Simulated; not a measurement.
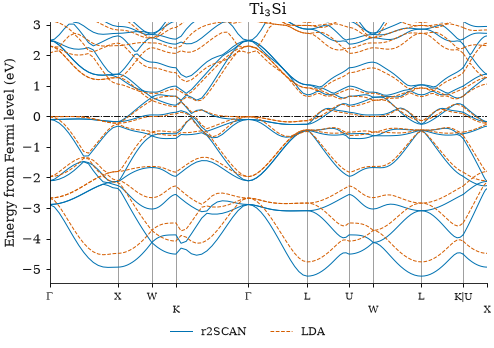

Band structures of Ti$_{3}$Si, space group Fm-3m, 4 atoms in the primitive cell (cubic a = 6.289 Å), by two methods on the same cell. Each is counted from its own Fermi level.

Question: How do the methods compare?

Answer: Both give a metal. Levels within 1 eV of the Fermi level differ by 0.07 eV on average and by 0.18 eV at most (between X and W). Filled levels 1 to 5 eV under it lie 0.27 eV deeper on average in r2SCAN than in LDA.

Settings. r2SCAN: built-in PAW, no spin polarisation, no spin-orbit coupling, 4×4×4 k mesh, 500 eV cutoff, Fermi-Dirac smearing of 0.05 eV. LDA: built-in PAW, no spin polarisation, no spin-orbit coupling, 4×4×4 k mesh, 420 eV cutoff, Fermi-Dirac smearing of 0.05 eV.

The cell is at −9 GPa in LDA and −2 GPa in r2SCAN. The k mesh is coarse, so the values aren't converged. The PAW data sets were made with another functional. The cell comes from a database of computed structures, and whether it is the stable form of this composition wasn't checked.

Wall times with 4 atoms in the input: LDA band structure, 2.4 s; r2SCAN band structure, 3.2 s. They ran on 2 threads of Intel Xeon 6975P-C (Granite Rapids). Each time covers all that its run computed. The hosts were shared, and the program was a development build.
